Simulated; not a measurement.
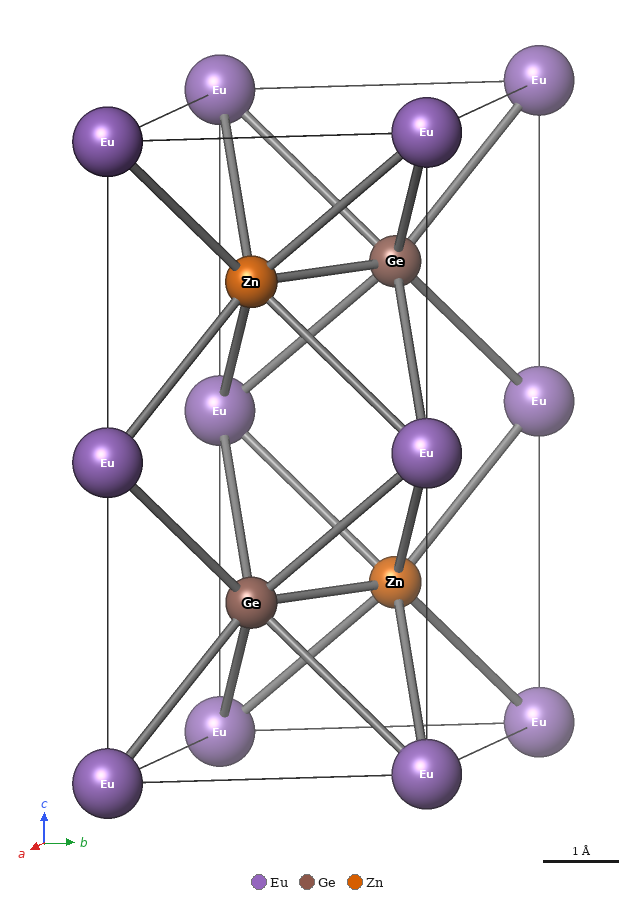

A ball-and-stick rendering, viewed slightly off an axis. Lines trace the edges of the conventional unit cell. Cell: a = 4.36 Å, b = 4.36 Å, c = 8.77 Å, α = 90.00°, β = 90.00°, γ = 120.00°.

The structure was taken from a structure listed in the Materials Project. Earlier steps of the study, as a rule a relaxation of our own, may have changed the cell and positions, so they can lie some per cent off the listed ones. It was run through an electronic-structure code as a DFT input.

> What structure is drawn here?

Chemical formula EuZnGe. The lattice is primitive hexagonal and the space group P6_3/mmc (No. 194). The arrangement is known as ZrBeSi type. With Z = 2, the cell contains 2 Eu, 2 Zn, 2 Ge. Each Eu atom is coordinated by six Ge and six Zn (about 3.3 Å to Ge, 3.3 Å to Zn). Every Ge atom has six Eu and three Zn (about 3.3 Å to Eu, 2.5 Å to Zn) as neighbours. Zn bonds to six Eu and three Ge (about 3.3 Å to Eu, 2.5 Å to Ge). The bonds build a three-dimensional framework.

Calculation details: unnamed code, DFT PBE+U, scalar-relativistic, plane waves, PAW; plane-wave cutoff 420 eV, a 6×6×4 sampling of the Brillouin zone, Gaussian smearing of 0.05 eV, U_eff = 6.00 eV on Eu f, collinear spins.

> Which atoms carry magnetic moments in this run, and how do they order?

The state reached is ferromagnetic. Sizes: Eu 6.9 μB; net moment 14.1 μB in the run's cell of 6 atoms.

> What is the band gap, if any?

No gap: in this calculation bands cross the Fermi level.

> List the Bader charges.

Eu +1.22 e; Zn -0.13 e; Ge -1.09 e.

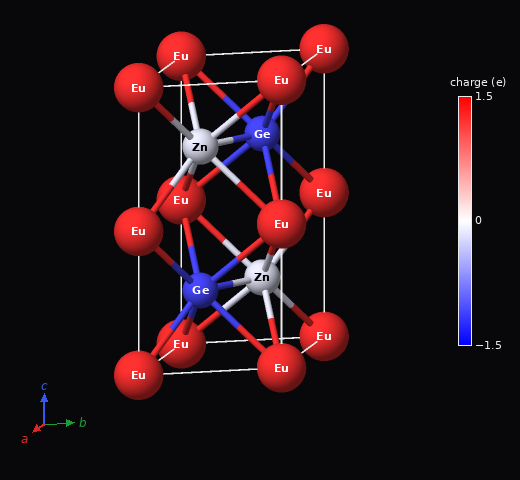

The atoms coloured by those charges. The run's cell of 6 atoms is drawn.

> Is the structure in equilibrium?

Yes. All forces vanish to within 0.01 eV/Å. The pressure is 0.0 GPa, close to zero.

Timing: the run behind this (6 atoms in its input, 3 SCF iterations) needed 54 s of wall time on 4 threads of Arm Neoverse V2, with a peak memory of 2.1 GiB. Command: `dft run input.yaml --threads 4 --pin off --max-ram 7168MiB --backend cpu --events-out ev --progress --plain --runs-dir out`. The host was shared, so the time is rough. The program was a development build.
